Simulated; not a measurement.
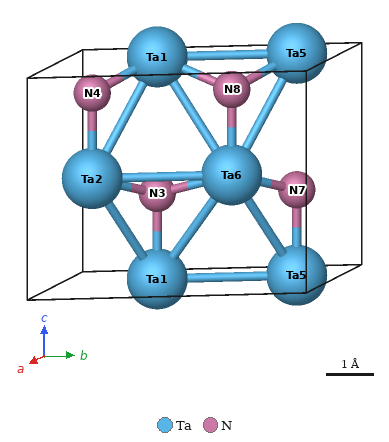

*The structure (ball-and-stick view of the cell of the calculation, seen slightly off an axis; atoms are numbered from 1 in the order of the input). An atom can appear more than once, as a periodic image.*

# Run report: TaN, single-point calculation (part 1 of 2)

- system: TaN (P6₃mc, 8 atoms in the cell)
- method: DFT r2SCAN+U+J, scalar-relativistic, plane waves, PAW, U = 2.5 eV, J = 0.9 eV on Ta atom 1 d; U = 2.5 eV, J = 0.9 eV on Ta atom 2 d; U = 2.5 eV, J = 0.9 eV on Ta atom 5 d; U = 2.5 eV, J = 0.9 eV on Ta atom 6 d, spin-polarised

The structure derives from an entry of the Crystallography Open Database. It belongs to a series of runs on one base structure; here: natural orbitals of the symmetric run, filled by rank. Figures and captions count atoms from 1; the log counts them from 0 in places.

**Output**
```
Ta: projections on atomic orbitals take those of the free atom [Kr 4d10 4f14] 5s2 5p6 5d3 6s2, of charge +0.00 (hamiltonian.pseudopotentials.projection_atoms); the dataset's partial waves leave at most 6.0e-5 of an orbital's norm unspanned inside its sphere
N: projections on atomic orbitals take those of the free atom [He] 2s2 2p3, of charge +0.00 (hamiltonian.pseudopotentials.projection_atoms); the dataset's partial waves leave at most 9.3e-9 of an orbital's norm unspanned inside its sphere
Engine: dft, aarch64-unknown-linux-gnu
Pseudopotentials: kind: paw
Pseudopotential: Ta, paw, valence charge 13, recommended cutoff 500 eV (meta_gga), Ta.paw
Pseudopotential: N, paw, valence charge 5, recommended cutoff 500 eV (meta_gga), N.paw
Functional definition: r2SCAN
  parameter k0 = 0.174
  parameter k1 = 0.065
  parameter a1 = 4.9479
  exchange = r2scan_x(k0 = k0, k1 = k1, a1 = a1)
  correlation = r2scan_c
Crystal: 8 atoms, lattice volume = 79.595 Å³
Basis set: ecut = 500 eV, 2019 PW (Γ), exchange–correlation on 96×180×160 points (64 copies of the dense FFT grid, shifted against one another)
Bands: 48, of which v1, the nominal top of the filled ones, is band 36 counted from 1 (35 counted from 0)
Symmetry: 4 space group operations
Space group: Pmn21 (ITA 31), of the structure as read, at distance tolerance 4.3e-5 Å
Magnetic group: BNS 31.133 (UNI 231), of the structure as read, at distance tolerance 4.3e-5 Å
k-points: 48 of 196 (time reversal used)
Non-local potential: Ta, projectors of the file, l = 0: 3, l = 1: 2, l = 2: 2, l = 3: 1
Non-local potential: N, projectors of the file, l = 0: 2, l = 1: 2, l = 2: 1
PAW form: soft (Blöchl's): semilocal exchange-correlation on the pseudo side does not see the compensation charge
PAW frozen core: Ta, regenerated for the run's functional (the file was generated under x = pbe(κ = 0.804, μ = 0.2195149727645171), c = pbe(β = 0.06672455060314922))
PAW frozen core: N, regenerated for the run's functional (the file was generated under x = pbe(κ = 0.804, μ = 0.2195149727645171), c = pbe(β = 0.06672455060314922))
PAW one-centre angular grid: Ta, 590 points (default); XC on 160 Gauss nodes
PAW one-centre angular grid: N, 302 points (default); XC on 160 Gauss nodes
Initial density: superposition of atomic densities (chi_scale 0.1, normalization cell, long waves kept (reshape's long-wave potential 0.00 eV rms))
Starting moments: Σ|m| = 8 μB on 4 of 8 sites
Starting magnetic order: antiferromagnet; a translation exchanges its spin sublattices: spin-degenerate at every k-point
Initial wavefunctions: pseudopotential atomic-orbital guess
Functional: x = r2scan, c = r2scan; τ floored in thin density (d = 2e-4 eV/Å³)
the translation (0, 0.5, 0) carries every atom to within crystal.symmetry.tolerance of an atom of its element with the starting moment reversed, but both spin channels are solved: the dense FFT box has an odd point count along it
SCF iter   1: F=—  HF=-41299.967939 eV  |F-HF|=—  |Δ(HF+E_count)|=         —  Δρ=9.67e-2 (↑9.67e-2 ↓9.67e-2)  dr2=1.20e1  dr2_τ=1.14e0  dr2_m=4.05e0  M=0.000 μB ∫|m|=2.071 μB  β_m=0.30  ethr=3.10e-3  ⟨swp⟩=6.0  Hψ=18963  notcnv=0  defer=45
preconditioner: auto → Kerker (q_TF=auto, 2.683 Å⁻¹)  [metal: Δε(μ)=0.003 eV  Ē_g=13.063 eV  σ=0.050 eV  W_gap=0.04  n_scr=22 (ndim 8)  ℏωp=26.3 eV  f_vac=0.000  D(μ)=4.69/eV (n_scr^D=42)]
spin=Collinear: Kerker preconditioning applied to the charge; magnetization (m = ρ↑ − ρ↓) channel mixes plain (no charge-response kernel on spin).
SCF iter   2: F=—  HF=-41299.656061 eV  |F-HF|=—  |Δ(HF+E_count)|=   3.12e-1  Δρ=6.60e-2 (↑6.60e-2 ↓6.60e-2)  dr2=4.49e0  dr2_τ=7.44e-2  dr2_m=2.14e0  M=-0.000 μB ∫|m|=1.820 μB  β_m=0.30  ethr=3.10e-3  ⟨swp⟩=2.3  Hψ=8040  notcnv=0  defer=452  κ⁻¹=1.0e0(r=1)
preconditioner: auto → Resta (q_TF=auto, 2.683 Å⁻¹)  ε∞=5.3  [insulator: Δε(μ)=0.056 eV  Ē_g=12.730 eV  σ=0.050 eV  W_gap=0.56  n_scr=22 (ndim 8)  ℏωp=26.3 eV  f_vac=0.000  D(μ)=2.63/eV (n_scr^D=20)  ε∞_Penn≈5.3]
spin=Collinear: Resta preconditioning applied to the charge; magnetization (m = ρ↑ − ρ↓) channel mixes plain (no charge-response kernel on spin).
SCF iter   3: F=—  HF=-41299.596713 eV  |F-HF|=—  |Δ(HF+E_count)|=   5.93e-2  Δρ=4.24e-2 (↑4.24e-2 ↓4.24e-2)  dr2=3.90e-1  dr2_τ=6.00e-2  dr2_m=1.15e0  M=0.000 μB ∫|m|=1.604 μB  β_m=0.30  ethr=3.10e-3  ⟨swp⟩=3.0  Hψ=7246  notcnv=0  defer=452  κ⁻¹=4.1e-3(r=2)
SCF iter   4: F=—  HF=-41300.041841 eV  |F-HF|=—  |Δ(HF+E_count)|=   4.45e-1  Δρ=2.96e-2 (↑2.96e-2 ↓2.96e-2)  dr2=3.94e-2  dr2_τ=1.07e-2  dr2_m=6.31e-1  M=-0.000 μB ∫|m|=1.447 μB  β_m=0.30  ethr=5.42e-4  ⟨swp⟩=3.5  Hψ=8922  notcnv=0  defer=448  κ⁻¹=2.7e-4(r=3)
SCF iter   5: F=—  HF=-41300.239276 eV  |F-HF|=—  |Δ(HF+E_count)|=   1.97e-1  Δρ=2.18e-2 (↑2.18e-2 ↓2.18e-2)  dr2=4.89e-3  dr2_τ=4.80e-3  dr2_m=3.45e-1  M=-0.000 μB ∫|m|=1.350 μB  β_m=0.30  ethr=5.47e-5  ⟨swp⟩=2.2  Hψ=7108  notcnv=0  defer=448  κ⁻¹=4.8e-5(r=4)
SCF iter   6: F=—  HF=-41300.358186 eV  |F-HF|=—  |Δ(HF+E_count)|=   1.19e-1  Δρ=1.62e-2 (↑1.62e-2 ↓1.62e-2)  dr2=2.15e-4  dr2_τ=2.37e-3  dr2_m=1.90e-1  M=0.000 μB ∫|m|=1.287 μB  β_m=0.30  ethr=6.79e-6  ⟨swp⟩=2.1  Hψ=8333  notcnv=0  defer=448  κ⁻¹=6.4e-6(r=5)
SCF iter   7: F=—  HF=-41300.423217 eV  |F-HF|=—  |Δ(HF+E_count)|=   6.50e-2  Δρ=1.21e-2 (↑1.21e-2 ↓1.21e-2)  dr2=2.42e-4  dr2_τ=1.25e-3  dr2_m=1.06e-1  M=0.000 μB ∫|m|=1.248 μB  β_m=0.30  ethr=2.99e-7  ⟨swp⟩=3.0  Hψ=9178  notcnv=0  defer=448
Mixer restart at iter 7: flushing history
spin-set hold released at iteration 7 (site moments contracting): the magnetisation degrees of freedom join the quasi-Newton model from the next iteration; the mixer history was flushed
SCF iter   8: F=—  HF=-41300.461786 eV  |F-HF|=—  |Δ(HF+E_count)|=   3.86e-2  Δρ=9.10e-3 (↑9.10e-3 ↓9.10e-3)  dr2=1.42e-4  dr2_τ=6.61e-4  dr2_m=6.03e-2  M=0.000 μB ∫|m|=1.227 μB  β_m=0.30  ethr=2.99e-7  ⟨swp⟩=3.0  Hψ=9052  notcnv=0  defer=448  κ⁻¹=1.0e0(r=1)
SCF iter   9: F=—  HF=-41300.521640 eV  |F-HF|=—  |Δ(HF+E_count)|=   5.99e-2  Δρ=1.27e-3 (↑1.27e-3 ↓1.27e-3)  dr2=6.49e-5  dr2_τ=1.69e-5  dr2_m=1.14e-3  M=-0.000 μB ∫|m|=1.220 μB  β_m=0.30  ethr=1.98e-7  ⟨swp⟩=4.3  Hψ=13361  notcnv=0  defer=448  κ⁻¹=2.5e-4(r=2)
SCF iter  10: F=—  HF=-41300.525377 eV  |F-HF|=—  |Δ(HF+E_count)|=   3.74e-3  Δρ=6.14e-4 (↑6.14e-4 ↓6.14e-4)  dr2=2.56e-5  dr2_τ=5.37e-6  dr2_m=2.66e-4  M=0.000 μB ∫|m|=1.229 μB  β_m=0.30  ethr=9.01e-8  ⟨swp⟩=3.0  Hψ=9698  notcnv=0  defer=448  κ⁻¹=1.2e-4(r=3)
SCF iter  11: F=—  HF=-41300.526488 eV  |F-HF|=—  |Δ(HF+E_count)|=   1.11e-3  Δρ=1.51e-4 (↑1.51e-4 ↓1.51e-4)  dr2=9.71e-6  dr2_τ=3.32e-7  dr2_m=1.34e-5  M=0.000 μB ∫|m|=1.239 μB  β_m=0.30  ethr=3.56e-8  ⟨swp⟩=4.0  Hψ=11914  notcnv=0  defer=448  κ⁻¹=1.8e-6(r=4)
Mixer restart at iter 11: flushing history
SCF iter  12: F=-41304.519121 eV  HF=-41300.526504 eV  |F-HF|=3.99e0  |Δ(HF+E_count)|=         —  Δρ=1.51e-4 (↑1.51e-4 ↓1.51e-4)  dr2=9.73e-6  dr2_τ=3.32e-7  dr2_m=1.34e-5  M=0.000 μB ∫|m|=1.239 μB  β_m=0.30  ethr=1.35e-8  ⟨swp⟩=1.0  Hψ=4184  notcnv=0  defer=448
SCF iter  13: F=-41304.818946 eV  HF=-41302.614091 eV  |F-HF|=2.20e0  |Δ(HF+E_count)|=    2.09e0  Δρ=2.62e-3 (↑2.62e-3 ↓2.62e-3)  dr2=6.79e-3  dr2_τ=3.77e-4  dr2_m=3.01e-3  M=-0.000 μB ∫|m|=1.051 μB  β_m=0.30  ethr=1.35e-8  ⟨swp⟩=6.0  Hψ=15801  notcnv=0  defer=448  κ⁻¹=1.0e0(r=1)
SCF iter  14: F=-41305.228738 eV  HF=-41305.168600 eV  |F-HF|=6.01e-2  |Δ(HF+E_count)|=    2.55e0  Δρ=6.58e-3 (↑6.58e-3 ↓6.58e-3)  dr2=2.61e-2  dr2_τ=4.31e-4  dr2_m=2.29e-2  M=0.000 μB ∫|m|=0.537 μB  β_m=0.30  ethr=1.35e-8  ⟨swp⟩=6.3  Hψ=18702  notcnv=0  defer=452  κ⁻¹=1.5e-3(r=2)
SCF iter  15: F=-41305.272897 eV  HF=-41305.242740 eV  |F-HF|=3.02e-2  |Δ(HF+E_count)|=   7.41e-2  Δρ=3.78e-3 (↑3.78e-3 ↓3.78e-3)  dr2=3.27e-3  dr2_τ=1.48e-4  dr2_m=8.93e-3  M=0.000 μB ∫|m|=0.388 μB  β_m=0.30  ethr=1.35e-8  ⟨swp⟩=5.1  Hψ=15329  notcnv=0  defer=440  κ⁻¹=4.6e-4(r=3)
SCF iter  16: F=-41305.288994 eV  HF=-41305.277319 eV  |F-HF|=1.17e-2  |Δ(HF+E_count)|=   3.46e-2  Δρ=2.26e-3 (↑2.26e-3 ↓2.26e-3)  dr2=1.29e-3  dr2_τ=4.83e-5  dr2_m=3.26e-3  M=0.000 μB ∫|m|=0.283 μB  β_m=0.30  ethr=1.35e-8  ⟨swp⟩=5.1  Hψ=14113  notcnv=0  defer=440  κ⁻¹=3.2e-4(r=4)
SCF iter  17: F=-41305.299554 eV  HF=-41305.297428 eV  |F-HF|=2.13e-3  |Δ(HF+E_count)|=   2.01e-2  Δρ=9.09e-4 (↑9.09e-4 ↓9.09e-4)  dr2=1.31e-4  dr2_τ=6.79e-6  dr2_m=5.51e-4  M=0.000 μB ∫|m|=0.167 μB  β_m=0.30  ethr=1.35e-8  ⟨swp⟩=5.1  Hψ=14445  notcnv=0  defer=440  κ⁻¹=3.3e-5(r=5)
SCF iter  18: F=-41305.301319 eV  HF=-41305.300289 eV  |F-HF|=1.03e-3  |Δ(HF+E_count)|=   2.86e-3  Δρ=6.47e-4 (↑6.47e-4 ↓6.47e-4)  dr2=4.65e-5  dr2_τ=2.69e-6  dr2_m=2.83e-4  M=0.000 μB ∫|m|=0.127 μB  β_m=0.30  ethr=1.35e-8  ⟨swp⟩=3.8  Hψ=11637  notcnv=0  defer=440  κ⁻¹=2.0e-5(r=6)
SCF iter  19: F=-41305.302678 eV  HF=-41305.302402 eV  |F-HF|=2.76e-4  |Δ(HF+E_count)|=   2.11e-3  Δρ=3.60e-4 (↑3.60e-4 ↓3.60e-4)  dr2=1.09e-5  dr2_τ=6.56e-7  dr2_m=8.91e-5  M=0.000 μB ∫|m|=0.072 μB  β_m=0.30  ethr=1.35e-8  ⟨swp⟩=4.2  Hψ=12304  notcnv=0  defer=440  κ⁻¹=9.2e-7(r=7)
SCF iter  20: F=-41305.303116 eV  HF=-41305.303084 eV  |F-HF|=3.25e-5  |Δ(HF+E_count)|=   6.81e-4  Δρ=1.19e-4 (↑1.19e-4 ↓1.19e-4)  dr2=1.63e-6  dr2_τ=1.24e-7  dr2_m=9.24e-6  M=-0.000 μB ∫|m|=0.024 μB  β_m=0.30  ethr=1.35e-8  ⟨swp⟩=4.0  Hψ=11638  notcnv=0  defer=440  κ⁻¹=1.2e-7(r=8)
SCF iter  21: F=-41305.303153 eV  HF=-41305.303141 eV  |F-HF|=1.20e-5  |Δ(HF+E_count)|=   5.69e-5  Δρ=7.81e-5 (↑7.81e-5 ↓7.81e-5)  dr2=1.56e-6  dr2_τ=6.46e-8  dr2_m=3.23e-6  M=-0.000 μB ∫|m|=0.011 μB  β_m=0.30  ethr=2.27e-9  ⟨swp⟩=3.0  Hψ=9298  notcnv=0  defer=440  κ⁻¹=1.4e-7(r=8)
SCF iter  22: F=-41305.303163 eV  HF=-41305.303162 eV  |F-HF|=1.00e-6  |Δ(HF+E_count)|=   2.18e-5  Δρ=2.09e-5 (↑2.09e-5 ↓2.09e-5)  dr2=8.85e-8  dr2_τ=6.05e-9  dr2_m=2.72e-7  M=-0.000 μB ∫|m|=0.002 μB  β_m=0.30  ethr=1.39e-10  ⟨swp⟩=16.1  Hψ=39043  notcnv=0  κ⁻¹=1.5e-6(r=8)
SCF iter  23: F=-41305.303164 eV  HF=-41305.303163 eV  |F-HF|=5.76e-7  |Δ(HF+E_count)|=   7.98e-7  Δρ=1.51e-5 (↑1.51e-5 ↓1.51e-5)  dr2=5.50e-8  dr2_τ=2.66e-9  dr2_m=1.40e-7  M=-0.000 μB ∫|m|=0.001 μB  β_m=0.30  ethr=1.23e-10  ⟨swp⟩=9.2  Hψ=27009  notcnv=0  κ⁻¹=3.5e-6(r=8)
iter 24 did not close the SCF: its close was put off for a magnetic moment that had not settled (scf_convergence_deferred on its scf_iter line)
SCF iter  24: F=-41305.303164 eV  HF=-41305.303164 eV  |F-HF|=4.18e-8  |Δ(HF+E_count)|=   9.23e-7  Δρ=3.65e-6 (↑3.65e-6 ↓3.65e-6)  dr2=3.18e-9  dr2_τ=1.36e-10  dr2_m=8.10e-9  M=-0.000 μB ∫|m|=0.000 μB  β_m=0.30  ethr=7.64e-11  ⟨swp⟩=10.5  Hψ=30663  notcnv=0  κ⁻¹=3.6e-7(r=8)
iter 25 did not close the SCF: its close was put off for a magnetic moment that had not settled (scf_convergence_deferred on its scf_iter line)
SCF iter  25: F=-41305.303164 eV  HF=-41305.303164 eV  |F-HF|=1.53e-8  |Δ(HF+E_count)|=   4.71e-8  Δρ=2.39e-6 (↑2.39e-6 ↓2.39e-6)  dr2=1.93e-9  dr2_τ=5.29e-11  dr2_m=3.08e-9  M=-0.000 μB ∫|m|=0.000 μB  β_m=0.30  ethr=4.41e-12  ⟨swp⟩=5.7  Hψ=25345  notcnv=0  κ⁻¹=2.2e-6(r=8)
iter 26 did not close the SCF: its close was put off for a magnetic moment that had not settled (scf_convergence_deferred on its scf_iter line)
SCF iter  26: F=-41305.303164 eV  HF=-41305.303164 eV  |F-HF|=2.74e-9  |Δ(HF+E_count)|=   2.33e-8  Δρ=9.23e-7 (↑9.23e-7 ↓9.23e-7)  dr2=1.92e-10  dr2_τ=9.41e-12  dr2_m=5.21e-10  M=-0.000 μB ∫|m|=0.000 μB  β_m=0.30  ethr=2.67e-12  ⟨swp⟩=5.4  Hψ=25186  notcnv=0  κ⁻¹=6.8e-7(r=8)
iter 27 did not close the SCF: its close was put off for a magnetic moment that had not settled (scf_convergence_deferred on its scf_iter line)
SCF iter  27: F=-41305.303164 eV  HF=-41305.303164 eV  |F-HF|=9.02e-10  |Δ(HF+E_count)|=   3.58e-9  Δρ=5.41e-7 (↑5.41e-7 ↓5.41e-7)  dr2=6.46e-11  dr2_τ=2.96e-12  dr2_m=1.85e-10  M=-0.000 μB ∫|m|=0.000 μB  β_m=0.30  ethr=1.00e-12  ⟨swp⟩=5.1  Hψ=23993  notcnv=0  κ⁻¹=3.0e-7(r=8)
SCF iter  28: F=-41305.303164 eV  HF=-41305.303164 eV  |F-HF|=1.82e-10  |Δ(HF+E_count)|=   1.60e-9  Δρ=2.28e-7 (↑2.28e-7 ↓2.28e-7)  dr2=6.51e-12  dr2_τ=4.51e-13  dr2_m=3.46e-11  M=-0.000 μB ∫|m|=0.000 μB  ethr=1.00e-12  ⟨swp⟩=5.1  Hψ=22834  notcnv=0
WARN: the starting moments were not kept: the SCF closed with an absolute magnetisation of 2.9e-5 μB, where they sum to 8 μB in size (4 sites). That is at most 0.1 of that sum. Measured as dr2_m measures the in/out step, that magnetisation stands 5.3e-11 eV from none, at or under the dr2_threshold of 1.0e-7 eV: it is no larger than a step whose dr2_m would equal this threshold. The system may hold no moment; this SCF shows only that its start led to no more than that. To try another start: raise the starting moments (crystal.atoms[].spin, magnetization.per_species, magnetization.initial_magnetization, or on a non-collinear deck that types none of these the spinor_matrix: blocks that start its atoms; where the total moment is fixed, keep their sum and leave initial_magnetization as it is; typed ones take the place of any that the run laid by itself, positive ones on a crystal's lanthanoids without a Hubbard term where scf.initial_density.shell_occupations: [] is typed) or, if the notice of its spin-set hold's release reads "site moments contracting" or "site moments show no strong build", lengthen the hold (scf.mixing.spin_hold: { on: { confirm: 4 } }). Each may lead to a state that holds a moment. A second SCF, from the converged charge density, with the starting moments and any scf.initial_density.shell_occupations laid on it anew, would have followed, and was not run: the deck does not ask for one (magnetization.retry_lost_moments is false, the default). To let it run, set magnetization.retry_lost_moments: true and run the deck again, where that key's refused combinations let it; where memory then withholds it, that run's warning says so.
WARN: hamiltonian.hubbard: on 4 of 8 specified blocks the occupation matrix of this SCF's result fails the test of the specified filling. At site 0 ↑ (sites count from 0 in the list of atoms of the cell that this SCF solves) the least filled combination of the orbitals specified full has occupation 0.447, and the fullest combination of the orbitals specified empty has occupation 0.423; the filling counts as kept where the first is at least 0.75 and exceeds the second by more than 0.25. The same holds at site 1 ↑, site 4 ↓, site 5 ↓. The state of this SCF's result may not hold the specified filling, though these bounds can also misjudge a state that does. This warning does not say which state is lower in energy, or whether the specified filling is a self-consistent state at all; see hamiltonian.hubbard.sites[].starting_ns, Limitations, and scf.initial_density.shell_occupations in the input reference
SCF 1 converged in 28 iterations: F = -41305.303164 eV  dr2 = 6.51e-12
  greatest PAW one-centre occupation: 0.998 electrons in one spin orbital (limit 2), on the Ta atom at site 1 (counted from 0), in its partial waves of l = 0
```

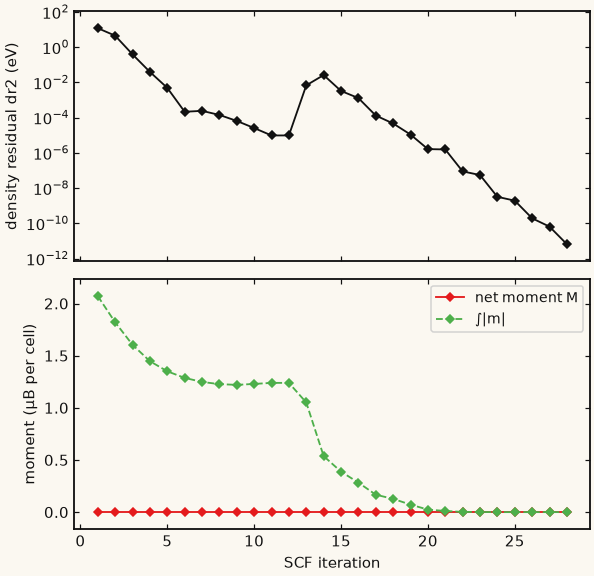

*Convergence of the self-consistent field: density residual dr2 and magnetic moment against the SCF iteration.*

The residual falls unevenly and jumps up by a factor of two or more 2 times on the way down. The net moment stays at 0.0 μB per cell, and ∫|m| falls to zero.

```
this state was not tested for a lower state beside it, because the mixer in use, unlike msr1, does not test its closes by its own steps (another_mixer; see scf.mixing.algorithm and scf.lower_state_search)
SCF converged after 28 iterations
Magnetization: -0.0000 μB (36.0000 up, 36.0000 down)
Absolute magnetization: 0.0000 μB (∫|ρ↑−ρ↓|, with the PAW one-centre terms)
Spin contamination: 0.0000 ħ² per cell (⟨S²⟩ above its minimum at these occupations)
Per-site moments (μB) at R_I (Å): [(1.2183648423042193e-7, 0.7632448712824798), (1.218364842361169e-7, 0.7632448712824799), (-5.989812576870943e-7, 0.7632448712824799), (-5.989812577428008e-7, 0.7632448712824798), (-1.2217829752845598e-7, 0.7632448711787858), (-1.221782974042246e-7, 0.7632448711787858), (5.991443804412315e-7, 0.7632448711787858), (5.991443805352287e-7, 0.7632448711787858)]
Free energy (F): -41305.303164 eV
Harris-Foulkes:  -41305.303164 eV  (|F-HF|=1.82e-10)
Internal energy: -41305.298686 eV  (E = F + TS)
E sigma→0 (E₀):  -41305.300925 eV
Entropy (-TS):   -0.004479 eV (-0.560 meV/atom)
Fermi energy:    22.880918 eV
--- Per-component energies (eV) ---
  E_band       = -155.728360
  E_kinetic    = 2095.192599
  E_local      = -2697.833621  (includes V_loc(G=0)·N_el)
  E_nonlocal   = 267.218875
  E_hartree    = 978.749983
  E_xc         = -1081.208909
  E_vxc        = -1261.523005  (∫ρ·V_xc dr)
  E_hubbard    = 7.626166  (on-site DFT+U / exact-exchange correction)
  E_vhub       = 2.392078  (the Hubbard potential's part of the band-sum identity)
  E_paw        = -34227.275041  (= ΣΔE_a)
  E_vpaw       = -584.659520  (= ΣTr[D̂ρ^β])
  E_aug_tail   = 0.000461  (compensation charges beyond the density's cutoff)
  E_vtau       = 65.983782  (kinetic-family band-sum trace: ∫τ·v_τ [+ j·A + Jᵃ·Aᵃ] dr)
  E_ewald      = -6644.625820
  E_core_change = -3.143379  (= ΣΔE_core)
  E_smearing   = -0.004479  (= −TS)
  E_closure    = -0.000000  (closes the sum)
  Σ components = -41305.303164   (vs F -41305.303164, Δ=0.00e0)
--- DFT+U+J on-site energies (Liechtenstein; fll double counting; per corrected site; eV) ---
  site 0 (l=d): U=2.5000  J=0.9000  Tr N=4.0188  E_int=15.246252  E_dc=13.339710  E_U=1.906542
  site 1 (l=d): U=2.5000  J=0.9000  Tr N=4.0188  E_int=15.246252  E_dc=13.339710  E_U=1.906542
  site 4 (l=d): U=2.5000  J=0.9000  Tr N=4.0188  E_int=15.246251  E_dc=13.339710  E_U=1.906542
  site 5 (l=d): U=2.5000  J=0.9000  Tr N=4.0188  E_int=15.246251  E_dc=13.339710  E_U=1.906542
```

Timing: the run behind this (8 atoms in its input) took 67 s of wall time on 8 threads of Arm Neoverse V1, with a peak memory of 0.95 GiB. Command: `dft run input.yaml --threads 8 --pin off --max-ram 12288MiB --backend cpu --events-out ev --progress --plain --runs-dir out`. The host was shared, so the time is rough. The program was a development build.
